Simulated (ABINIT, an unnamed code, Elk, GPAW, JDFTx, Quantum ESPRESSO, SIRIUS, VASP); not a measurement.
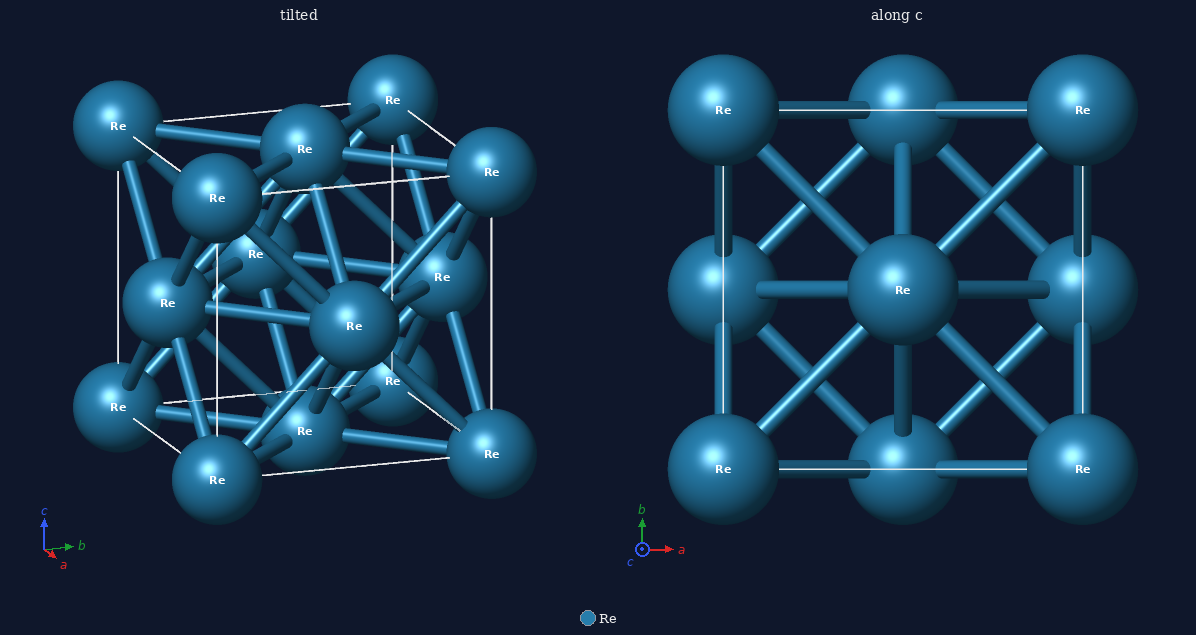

Re, face-centred cubic (Cu type), space group Fm-3m (No. 225), a = 3.950 Å, b = 3.950 Å, c = 3.950 Å, α = 90.00°, β = 90.00°, γ = 90.00° (15.41 Å³/atom). Ball-and-stick representation of a periodic structure, projected slightly off an axis and along the c axis. Thin lines show the conventional unit cell, with boundary atoms drawn in all their periodic places. The cell is a structure as deposited in the Crystallography Open Database. This isn't the form of Re at room conditions, which is hcp.

The cell was scaled uniformly, at fixed shape and fractional positions, in eight programs or potential sets. Alike in all runs: functional PBE; k mesh 12 × 12 × 12 on the run's cell of 1 atom; occupations fermi-dirac, width 0.05 eV; no spin polarisation; no spin-orbit coupling.

Energies from VASP (PBE potentials, release 64 Re):

| volume (Å³/atom) | E − E(lowest point) (meV/atom) |
| --- | --- |
| 14.483 | 19.96 |
| 14.791 | 2.09 |
| 15.099 | 0.00 |
| 15.407 | 11.99 |
| 15.716 | 36.54 |
| 16.024 | 72.27 |
| 16.332 | 117.97 |

**What equilibrium volume and bulk modulus do these points give?**

V0 = 14.99 Å³/atom (a0 = 3.914 Å), B0 = 371 GPa and B0′ = 4.6. V0 lies 2.7 % below the volume of the cell as given.

The same fit in all programs:

| program | V0 (Å³/atom) | a0 (Å) | B0 (GPa) | B0′ |
| --- | --- | --- | --- | --- |
| VASP (PBE potentials, release 64 Re) | 14.99 | 3.914 | 371 | 4.6 |
| unnamed-code LAPW (all-electron) | ? | ? | ? | ? |
| Quantum ESPRESSO (SSSP 1.3 efficiency) | 15.01 | 3.916 | 365 | 4.5 |
| GPAW (PAW data 1.2.1) | 14.99 | 3.914 | 364 | 4.5 |
| SIRIUS (PseudoDojo 0.4.1 standard) | 15.00 | 3.915 | 364 | 4.5 |
| ABINIT (JTH PAW PBE v2.0) | 15.01 | 3.916 | 365 | 4.4 |
| JDFTx (PseudoDojo 0.5 standard) | 15.00 | 3.915 | 364 | 4.5 |
| Elk (all-electron) | 15.01 | 3.916 | 362 | 4.5 |

**What does unnamed-code LAPW (all-electron) give?**

V0 = 15.01 Å³/atom, a0 = 3.916 Å, B0 = 362 GPa and B0′ = 4.5. The other rows span 14.99 to 15.01 Å³/atom and 362 to 371 GPa.

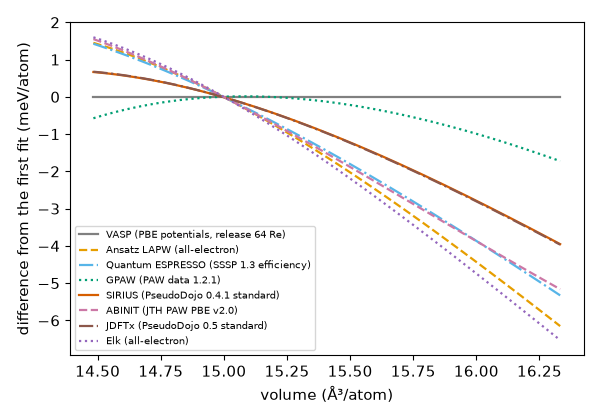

Each fitted curve, counted from its own minimum, less that of VASP (PBE potentials, release 64 Re). With one functional throughout, the spread comes from potentials, basis sets and numerical settings; B0′ is uncertain by a few tenths over so narrow a range.

Wall times: PBE equation of state in the unnamed code, 74 s on one thread. The times give a sense of scale. The hosts were shared, so the times are rough. The unnamed code was a development build. Quantum ESPRESSO was version 7.5.
